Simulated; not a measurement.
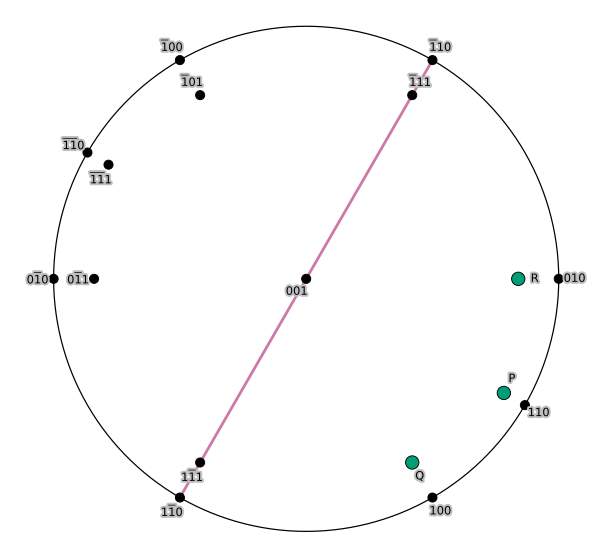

Stereographic projection of plane normals (upper hemisphere) centred on (0 0 1). Crystal: Al₂GaAs₃, the geometry relaxed with DFT PBE, scalar-relativistic, plane waves, PAW. All values are computed from the atomic coordinates in the standard setting (tolerance 0.002 Å).

a = 4.045 Å, b = 4.045 Å, c = 19.957 Å, α = 90.00°, β = 90.00°, γ = 120.00°.

Index the poles marked P, Q, R.

Answer. P is (1 1 1), in four indices (1 1 −2 1), 84.2° from the centre; Q is (1 0 1), in four indices (1 0 −1 1), 80.0° from the centre; R is (0 1 1), in four indices (0 1 −1 1), 80.0° from the centre.

Which zone does the coloured great circle trace?

Answer. The zone [1 1 0]: its poles satisfy h + k = 0.

What is the angle between the normals of (−1 −1 0) and (−1 0 0), and what are their d_hkl = 1/|g|?

Answer. 30.0°; d = 2.022 Å and 3.503 Å.

Cost: a run of the PBE cell relaxation behind this (12 atoms in its input) took 73 s of wall time on 4 threads of AMD EPYC 7R43 (Zen 3), with a peak memory of 1.3 GiB. The host was shared, and the program was a development build.
